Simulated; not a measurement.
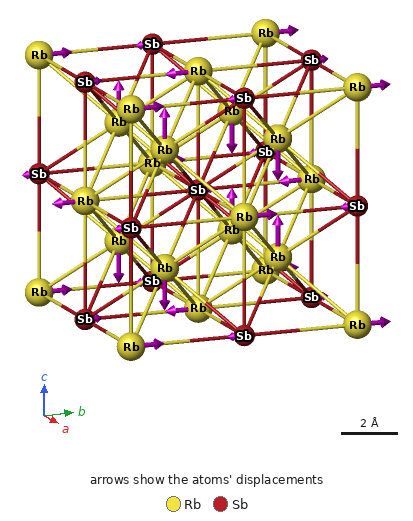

One vibrational mode of a crystal of Rb3Sb at the zone centre of a doubled cell. The purple arrows give the relative displacements of the atoms. A ball-and-stick model of the conventional cell (2 times the calculation's cell), seen slightly off an axis. Lengths and directions refer to the drawn axes.

Theory: DFT PBEsol, scalar-relativistic, plane waves, PAW. Set-up: plane-wave cutoff 420 eV; k-point mesh 6 × 6 × 4; occupations gaussian; smearing width 0.05 eV; no spin polarisation.

Frequencies are those without the non-analytic (LO–TO) term.

Q: Describe the mode and give its frequency.

A: This is a doubly degenerate mode (one member of the set is drawn) at 90 cm⁻¹, the highest level (1 lower level is imaginary, so the structure is unstable) (the three translations aside). Atoms of one kind move against one another, with no net shift of any sublattice; the kinetic energy is shared as Rb 95 %, Sb 5 %. It changes sign from one half of the doubled cell to the other: it belongs to the zone boundary, q = (0, 1/2, 1/2) in the reciprocal vectors of the undoubled cell.

Timing: the PBEsol phonon run behind this needed 2.4 min on 2 threads of Arm Neoverse V1, with a peak memory of 1.1 GiB. Command: `dft run input.yaml --threads 2 --pin off --max-ram 5120MiB --backend cpu --events-out ev --progress --plain --runs-dir out`. The host was shared with other jobs. The program was a development build.
